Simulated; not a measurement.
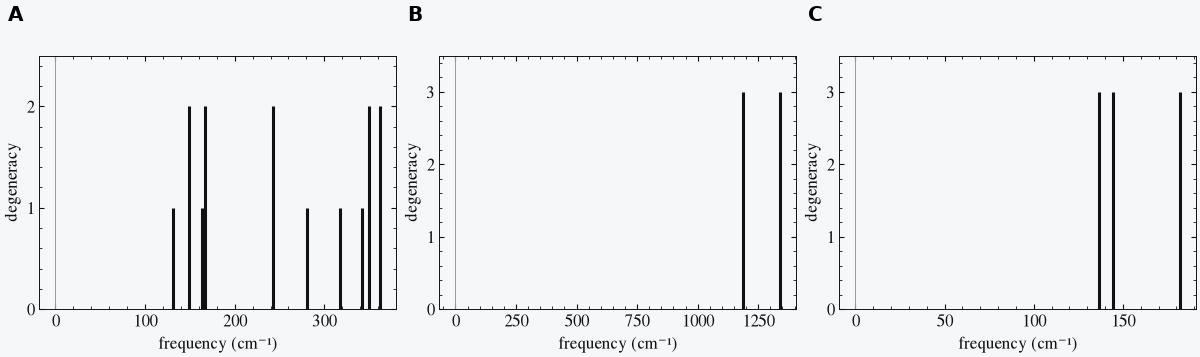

Each panel shows the zone-centre optical phonon frequencies (the three acoustic modes are left out) for one of these solids: AlNi₂, P-3m1 (No. 164), 10.9 Å³/atom; HfIr₃, Pm-3m (No. 221), 14.8 Å³/atom; TiH₂, Fm-3m (No. 225), 6.8 Å³/atom.

Computed with an electronic-structure code: harmonic phonon frequencies at the zone centre with atoms at rest in the given cell, without the long-range term of polar modes, the three translations left out, imaginary frequencies are negative; plane waves with PAW datasets, Γ-centred k mesh. Level: LDA, no spin polarisation.

> Which panel belongs to which solid?

A is AlNi₂ (modes from 130.8 to 361.8 cm⁻¹); B is TiH₂ (modes from 1185.9 to 1338.7 cm⁻¹); C is HfIr₃ (modes from 136.4 to 181.8 cm⁻¹).

For AlNi₂, limits of the calculation: metal sensitive to the k mesh; no spin polarisation, a magnetic state may lie lower.

For HfIr₃, limits of the calculation: metal sensitive to the k mesh.

For TiH₂, limits of the calculation: metal sensitive to the k mesh.

Cost: 3 timed runs behind this (LDA phonon) took 74 s to 10 min of wall time each, on 1 to 2 threads of Arm Neoverse V2. Launch command of the longest: `dft run input.yaml --threads 1 --pin off --max-ram 3072MiB --backend cpu --events-out ev --progress --plain --runs-dir out`. The hosts were shared, and the program was a development build.
